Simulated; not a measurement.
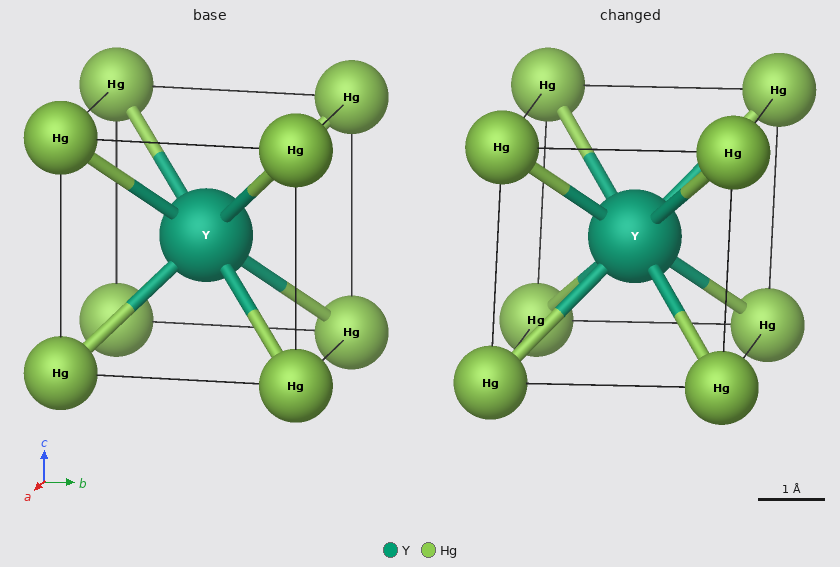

Left: a symmetric starting cell of YHg. Right: the same structure after one change, at the same scale. The picture is a ball-and-stick view of the cell of the calculation, seen slightly off an axis.

Computed with DFT PBE, scalar-relativistic, plane waves, PAW. Settings: plane-wave cutoff 420 eV; k-point mesh 12 × 12 × 12; occupations gaussian; smearing width 0.1 eV; no spin polarisation.

Q: What was changed?

A: The cell is strained by −8.8 % along [1 −1 1] and +3.2 % across it (volume −2.7 %), the atoms keeping their fractional coordinates. No relaxation follows. The starting cell wasn't computed here and needn't be at equilibrium, so the pressure needn't be due to the change alone.

Q: What does the change do?

A: The pressure is 6.0 GPa (not all of it need come from the change, since the unchanged cell can be under pressure at this level too). The principal stresses (compression positive) are 15.2 GPa along [1 −1 1] and 1.3 GPa across it. All forces vanish by symmetry. Near-neighbour distances before and after: Hg–Y 3.189 → 2.910 to 3.252 Å. The space group (tolerance 0.01 Å) goes from Pm-3m (No. 221) to R-3m (No. 166).

Time and hardware: the PBE single point behind this (2 atoms in its input) took 16 s on one thread (processor not recorded). Launch command: `dft run input.yaml --threads 1 --pin off --max-ram 1331MiB --backend cpu --events-out ev --progress --plain --runs-dir out`. The program was a development build.
